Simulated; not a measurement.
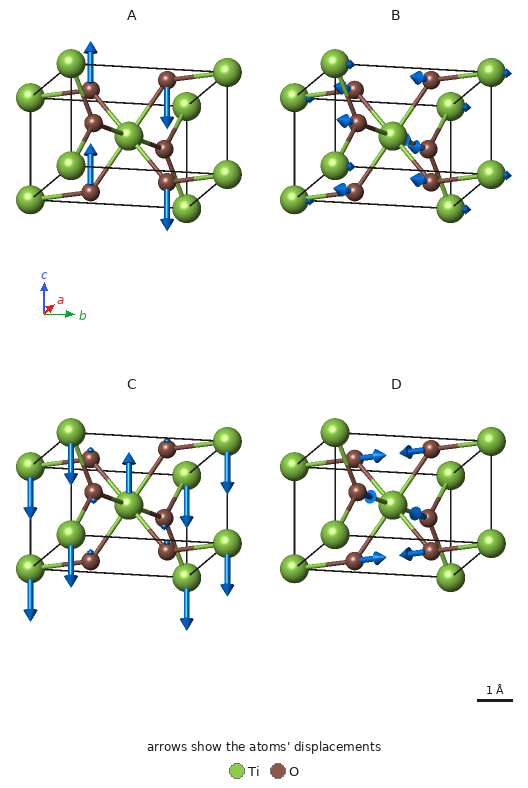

Four optical modes of a crystal of TiO2 at the zone centre, in no order (one member of each degenerate set). Displacements are drawn as blue arrows; their common scale and sign are arbitrary. A ball-and-stick model of the cell of the calculation, seen from a free direction.

All numbers below come from an electronic-structure code, DFT PBE+U, scalar-relativistic, plane waves, PAW. (plane-wave cutoff 420 eV; k-point mesh 6 × 6 × 10; occupations gaussian; smearing width 0.05 eV; U Ti 4.0 eV; no spin polarisation)

Frequencies are those without the non-analytic (LO–TO) term.

Q: Rank the modes by frequency, softest first.

A: C (130 cm⁻¹), B (166 cm⁻¹), A (438 cm⁻¹), D (769 cm⁻¹). C, B₁u: All motion is along c; atoms of one kind move against one another, with no net shift of any sublattice; the kinetic energy is shared as Ti 99 %, O 1 %. B, E_u: It stretches the O–Ti bonds (2.01 Å); the kinetic energy is shared as O 55 %, Ti 45 %. A, E_g: The Ti atoms stay at rest; all motion is along c; atoms of one kind move against one another, with no net shift of their sublattice; it stretches short O–Ti bonds (1.97 Å). D, B₂g: The Ti atoms stay at rest; atoms of one kind move against one another, with no net shift of their sublattice; of the bonds it mainly stretches O–Ti, some lengthening while others shorten.

A run of the PBE+U phonon calculation behind this took 2.4 min on 2 threads of Intel Xeon at 2.5 GHz (Skylake/Cascade Lake), with a peak memory of 0.79 GiB. The command was `dft run input.yaml --threads 2 --pin off --max-ram 5120MiB --backend cpu --events-out ev --progress --plain --runs-dir out`. The host was shared, and the program was a development build.
